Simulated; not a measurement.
MnSi53 (cell charge −1, with a compensating background) (cell with a defect)

MnSi53 (cell charge −1, with a compensating background) (cell with a defect), 54 atoms, a = 11.51 Å, b = 11.51 Å, c = 11.51 Å, α = 60.00°, β = 60.00°, γ = 60.00°.

Spin-polarised.

These are results of an electronic-structure code, DFT, PBE, plane-wave PAW, default files, scalar-relativistic, not measurements.

Question: Predict the valence pseudo-density, electron localisation function and spin density between the atoms.

Answer: Si–Si (2.35 Å): ρ is about 0.56 e/Å³ halfway; the ELF peaks at about 0.95 between the atoms; a shared electron pair.
Mn–Si (2.35 Å): the density is about 0.54 e/Å³ at the midpoint; the ELF peaks at about 0.90 in the valence shell of Si, 0.9 Å from its nucleus, and is about 0.70 at the midpoint.
The largest spin moments sit on Mn: +2.7 μB in one cell of 54 atoms: a single local moment. The cell of the calculation (54 atoms) carries 2.7 μB of net spin moment.

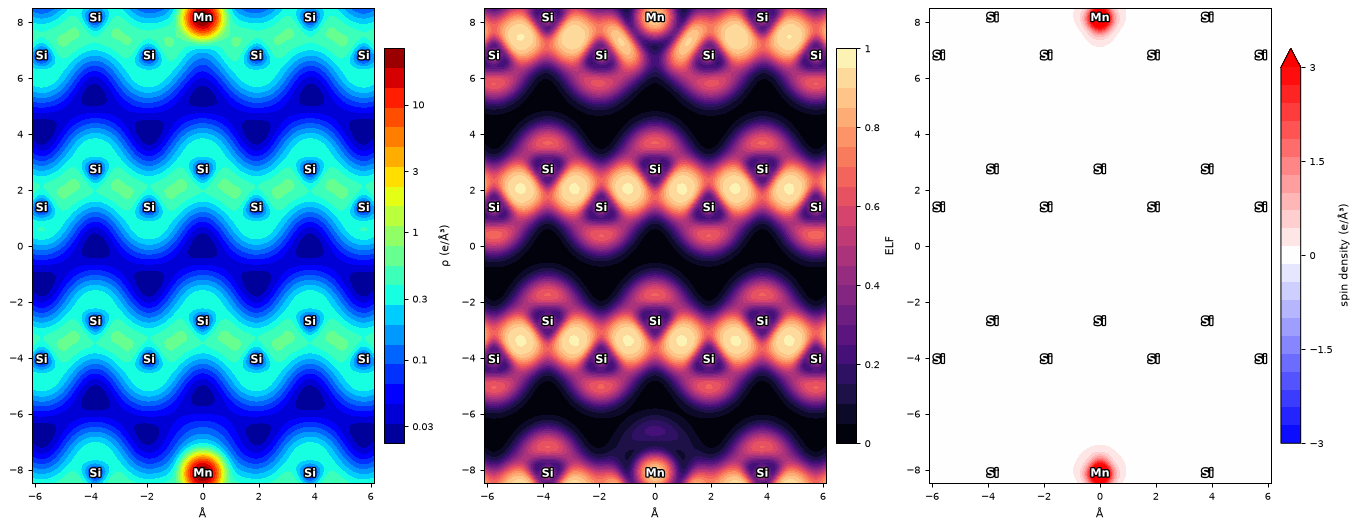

Computed valence pseudo-density, electron localisation function and spin density on the (101̄) plane of the calculation cell, in this order. 

The density is the valence pseudo-density of a PAW calculation; it isn't the true density close to the nuclei.

Run time: a run of the calculation behind this (54 atoms in its input) took 51 s on 4 threads of Arm Neoverse V1, with a peak memory of 4.1 GiB. Launch command: `dft run input.yaml --threads 4 --pin off --max-ram 8192MiB --backend cpu --events-out ev --progress --plain --runs-dir out`. The host was shared, so the time is rough. The program was a development build.
